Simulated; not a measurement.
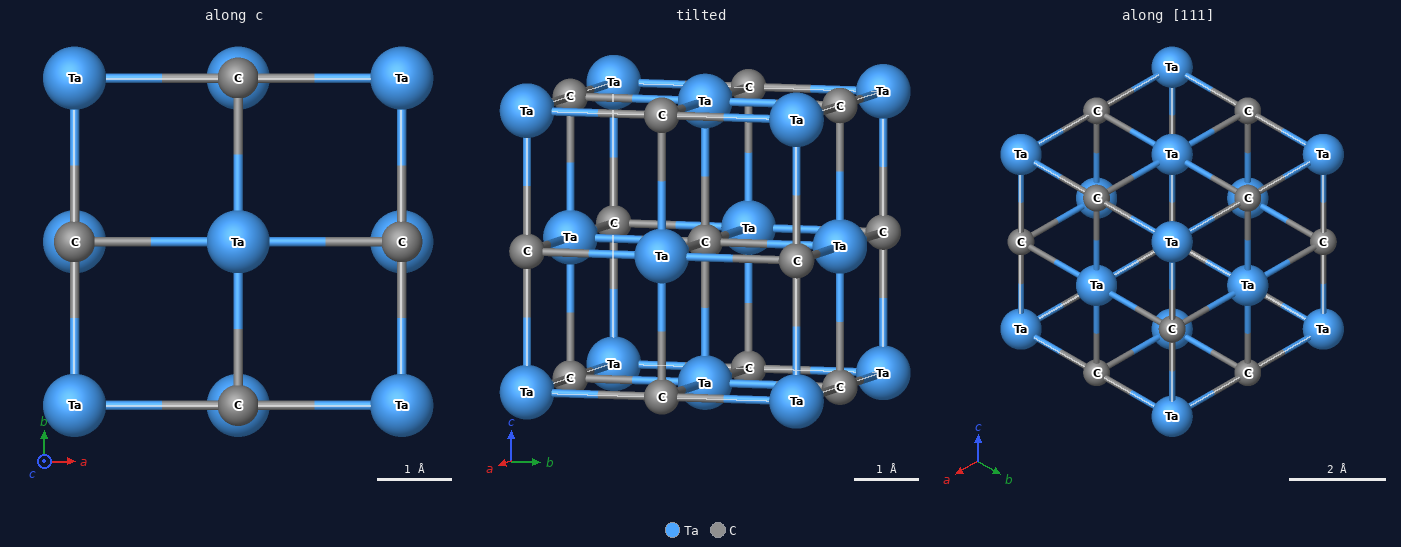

The crystal in a ball-and-stick representation, seen along the c axis, slightly off an axis and along [111]. The parallelepiped is the conventional unit cell.

Cell constants: a = 4.475 Å, b = 4.475 Å, c = 4.475 Å, α = 90.00°, β = 90.00°, γ = 90.00°.

> What is the chemical formula?

TaC. The cell holds 4 Ta, 4 C, counting shared atoms by their share.

> Determine the space group.

Fm-3m (No. 225), with Ta on 4a and C on 4b.

> Identify the structure type.

Rock salt (NaCl type).

Its origin is a structure listed in the Materials Project. The final geometry of a relaxation with DFT PBE, scalar-relativistic, plane waves, PAW is shown.

A run of the PBE cell relaxation behind this needed 9.1 s of wall time on one thread of Intel Xeon Platinum 8488C (Sapphire Rapids). Shared host; development build.
